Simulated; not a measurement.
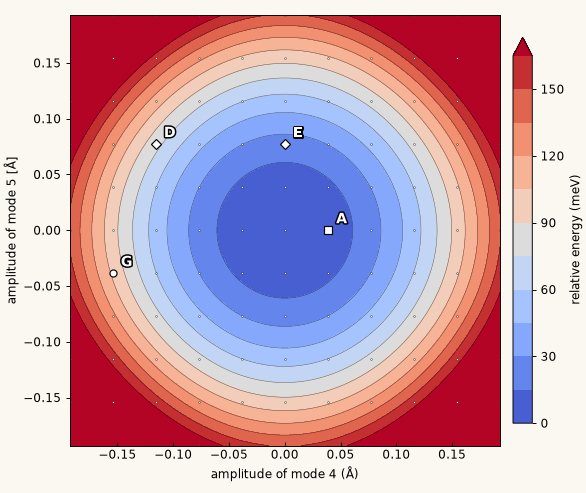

Li2S (Fm-3m, No. 225; 3 atoms in the cell). 
- The energy is mapped over two normal modes frozen in (zone-centre modes of the 3-atom cell of this scan).
- Coordinates scanned: (1) amplitude of mode 4 (332 cm⁻¹), largest displacement; (2) amplitude of mode 5 (332 cm⁻¹), largest displacement.
- Nothing is relaxed (the cell and all other modes fixed).
- The grid has 11 × 11 points; 21 points were computed and 100 follow by symmetry.
- Points are written as (first, second).
- All energies are given in meV per cell relative to the lowest grid point.
- Computed with DFT r2SCAN, scalar-relativistic, plane waves, PAW. Settings: cutoff 520 eV, k-mesh 8×8×8, gaussian smearing 0.05 eV, no spin polarisation.

Drawn: filled contours, dots at the grid points, one colour for all values above the top of the scale, lettered points. Between grid points the surface is interpolated.

What kind of point is each of D, E, G: minimum, saddle, maximum or slope?

D: on a slope; E: on a slope; G: on a slope. (In these two coordinates alone; a stationary point may lie a little off the grid point.)

Rank the lettered points by energy, lowest first.

A (6 meV), E (24 meV), D (80 meV), G (103 meV).

Time and hardware: the run behind this (3 atoms in its input) took 4.9 min on one thread of Arm Neoverse V1. The command was `dft run input.yaml --threads 1 --pin off --max-ram 2048MiB --backend cpu --events-out ev --progress --plain --runs-dir out`. The host was shared, so the time is rough. The program was a development build.
